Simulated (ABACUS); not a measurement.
## Energy of HfCo along an even scaling of the cell

System: HfCo (2 atoms in the cell).
Method: Kohn-Sham DFT of a periodic cell, PBE, PseudoDojo NC SR 0.4.1 PBE standard, spin-polarised (ABACUS 3.10.1).

The 7 runs differ only in the geometry, by an even scaling of the cell at fixed fractional positions. The structure derives from an entry of the Crystallography Open Database.

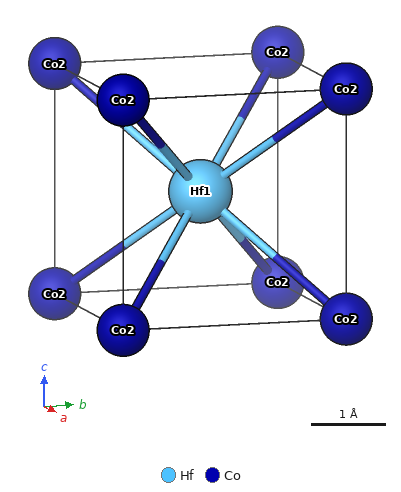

Figure 1. The structure of run 4 (ball-and-stick view of the cell of the calculation, seen slightly off an axis; atoms are numbered from 1 in the order of the input).

## Input of run 4
```
INPUT_PARAMETERS
suffix              HfCo
calculation         scf
basis_type          lcao
pseudo_dir          ./
orbital_dir         ./
symmetry            1
dft_functional      pbe
ecutwfc             100
pseudo_rcut         10
nspin               2
nbands              20
ks_solver           genelpa
smearing_method     fd
smearing_sigma      0.00367493
scf_thr             1e-07
scf_nmax            100
mixing_type         broyden
mixing_beta         0.4
cal_force           1
cal_stress          1
out_mul             1
```

## File STRU of run 4
```
ATOMIC_SPECIES
Hf 178.4900 Hf.upf
Co 58.9332 Co.upf

NUMERICAL_ORBITAL
Hf_confined-atom_8au_3s2p2d1f.orb
Co_confined-atom_7au_3s2p2d1f.orb

LATTICE_CONSTANT
1.8897261246

LATTICE_VECTORS
3.1640000000 0.0000000000 0.0000000000
0.0000000000 3.1640000000 0.0000000000
0.0000000000 0.0000000000 3.1640000000

ATOMIC_POSITIONS
Direct

Hf
0.0
1
0.5000000000 0.5000000000 0.5000000000 1 1 1 mag 0

Co
0.0
1
0.0000000000 0.0000000000 0.0000000000 1 1 1 mag 2
```

## File KPT of run 4
```
K_POINTS
0
Gamma
8 8 8 0 0 0
```

Command:
```bash
OMP_NUM_THREADS=1 mpirun -np 4 abacus > log
```

Run 2 differs from it as follows:
```diff
-3.1640000000 0.0000000000 0.0000000000
-0.0000000000 3.1640000000 0.0000000000
-0.0000000000 0.0000000000 3.1640000000
+3.1212380013 0.0000000000 0.0000000000
+0.0000000000 3.1212380013 0.0000000000
+0.0000000000 0.0000000000 3.1212380013
```

## Results, with one run withheld

```csv
run,volume per atom (Å³),"free energy per atom, from the lowest run given (meV)",pressure (GPa)
1,14.887,23.87,9.91
2,15.204,?,?
3,15.520,0.68,2.08
4,15.837,0.00,−1.28
5,16.154,5.51,−4.29
6,16.471,16.74,−7.03
7,16.787,33.23,−9.50
```

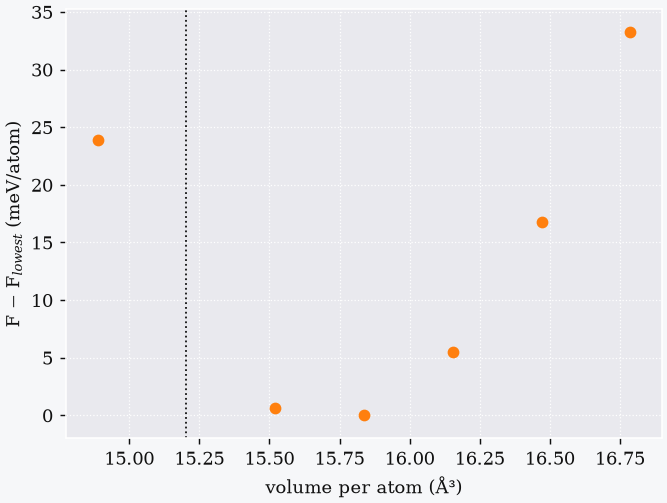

Figure 2. Free energy per atom of the runs given; the dotted line marks run 2.

What should run 2 give?

A cubic polynomial in V^(−2/3) (the Birch–Murnaghan form), fitted to the 6 runs given, misses them by at most 0.05 meV per atom. With x = V^(−2/3) − 0.15800 Å⁻², it reads F = 0.84981 − 1992.1 x + 7.1541e+05 x² − 2.7416e+05 x³ (meV per atom). At run 2 it gives 8.44 meV per atom, and the run itself gives 8.38. The slope of the fit gives a pressure −dF/dV of 5.79 GPa there, and the run prints 5.80 GPa. The fit has its minimum at 15.714 Å³ per atom, where V d²F/dV² gives 164 GPa: the bulk modulus at this level, since symmetry fixes the shape and the positions.

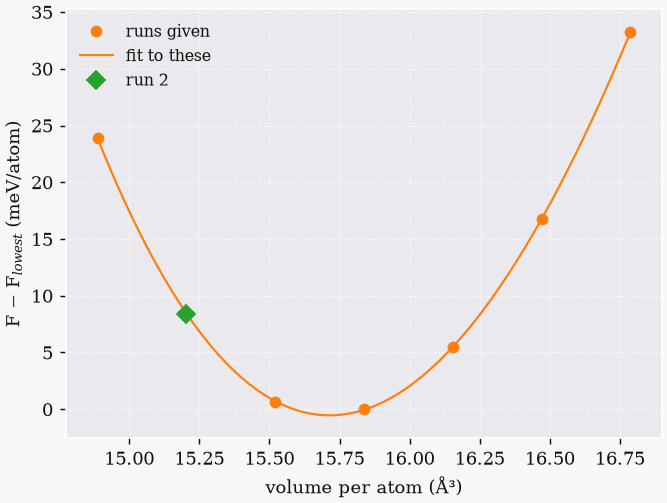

Figure 3. The fit and the withheld run.

## Some lines of the output (run 2)
```
[...]
 E_Fermi        1.3168404264         17.9165331563
 E_Fermi        1.3168435110         17.9165751236
 E_Fermi        1.3168174499         17.9162205449
 E_Fermi        1.3168208831         17.9162672552
 E_Fermi        1.3168240283         17.9163100481
 E_Fermi        1.3168236201         17.9163044941
 E_Fermi        1.3168237869         17.9163067635
 E_Fermi        1.3168236703         17.9163051777
 E_KS(sigma->0) -418.9471671653      -5700.0686344061
 E_Fermi        1.3168236284         17.9163046073
 final etot is -5700.07793 eV
 EFERMI = 17.916304607 eV
 TOTAL-PRESSURE: 57.971652 KBAR
 !FINAL_ETOT_IS -5700.0779299752512088 eV
```

Notes: Points of doubt noted for this run: home made orbitals. Spin–orbit coupling is left out, which matters for Hf.

Wall times with 2 atoms in the input: PBE equation of state (6 runs), 22 to 28 s each; PBE single point, 26 s. They ran on 4 MPI ranks of AMD EPYC 7B13 (Zen 3). This isn't a like-for-like benchmark. The hosts were shared with other jobs, which can slow a run.
